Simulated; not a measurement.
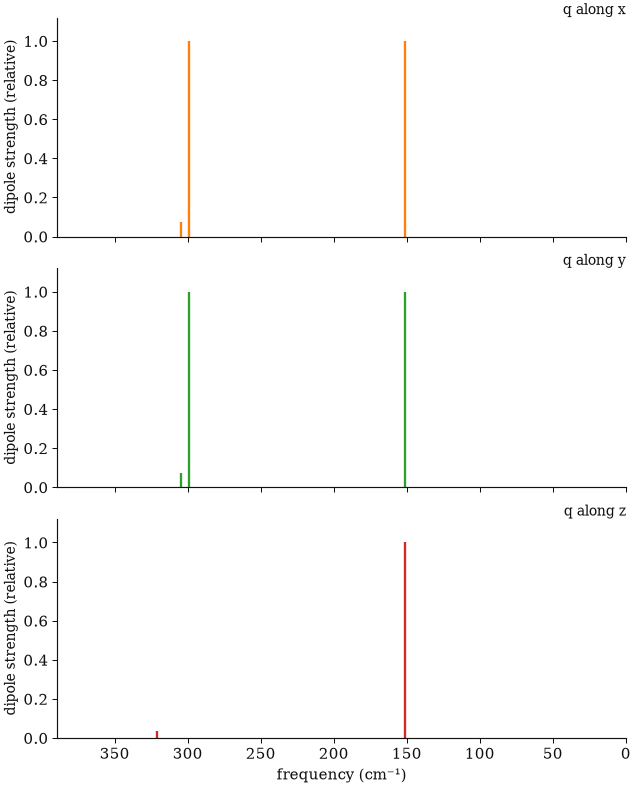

The plot gives the computed polar optical modes, transverse and longitudinal, for each direction of approach to the zone centre. Each panel is scaled to its strongest line.

Calculation: optical phonons of an insulator on the approach to the zone centre along x, y and z with the field of polar modes, imaginary frequencies are negative; plane waves with PAW datasets. Level: PBEsol, no spin polarisation.

Q: For which of these solids was it computed?
A. GaP, F-43m (No. 216), 20.4 Å³/atom
B. HfS₂, P-3m1 (No. 164), 22.2 Å³/atom
C. AlN, P6_3mc (No. 186), 10.5 Å³/atom

A: B, HfS₂: strongest line at 151.0, highest clear line at 299.1 cm⁻¹. The others give: AlN, strongest line at 662.3, highest clear line at 895.0 cm⁻¹; GaP, strongest line at 350.1, highest clear line at 382.6 cm⁻¹.

For GaP, limits of the calculation: response not fully shown to be converged on the k mesh.

Run times: 3 timed runs behind this (PBEsol phonon) took 24 s to 9.1 min of wall time each, on one thread of Arm Neoverse V2 or Intel Xeon 6975P-C (Granite Rapids). The hosts were shared, so the times are rough. The program was a development build.
